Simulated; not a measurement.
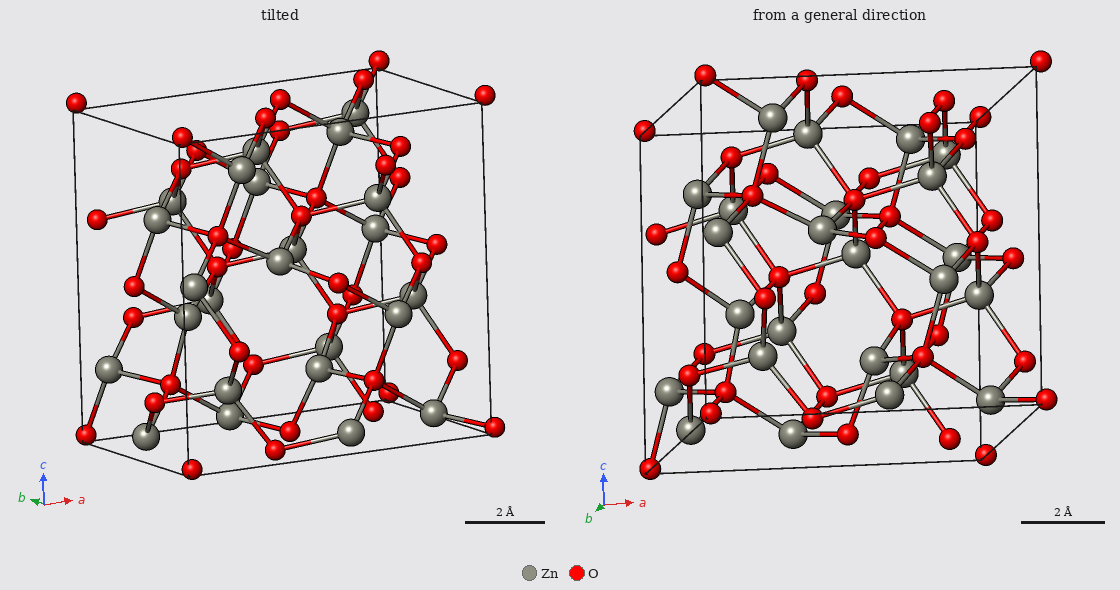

The crystal in a ball-and-stick representation, seen slightly off an axis and from a general direction. The outline marks the supercell. The host is ZnO, in a cell of 48 sites, and the cell carries a charge of +1.

Question: What kind of defect was put in?

Answer: An oxygen vacancy. Around the empty site lie four Zn at about 2.2 Å.

All computed values are from DFT PBE, scalar-relativistic, plane waves, PAW. Settings: a cutoff energy of 420 eV, 3×3×3 k-mesh, Gaussian smearing of 0.01 eV, collinear spins.

Question: Does the cell have a net magnetic moment?

Answer: Yes, a net moment of 0.5 μB per cell in this solution, though bands are partly filled on the k-mesh, so it needn't be a moment of the defect.

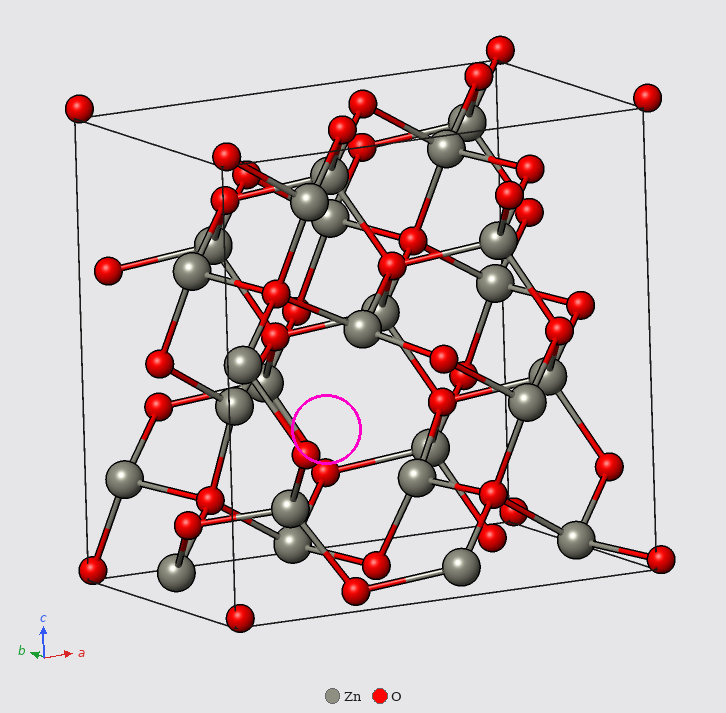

The same cell with a ring at the defect's site.

The atoms were relaxed in the host's cell with DFT PBE, scalar-relativistic, plane waves, PAW.

Time and hardware: the PBE relaxation behind this (47 atoms in its input) took 12 min (wall time) on 4 threads of Arm Neoverse V1, with a peak memory of 3.8 GiB. The machine was shared, so the time is rough. The program was a development build.
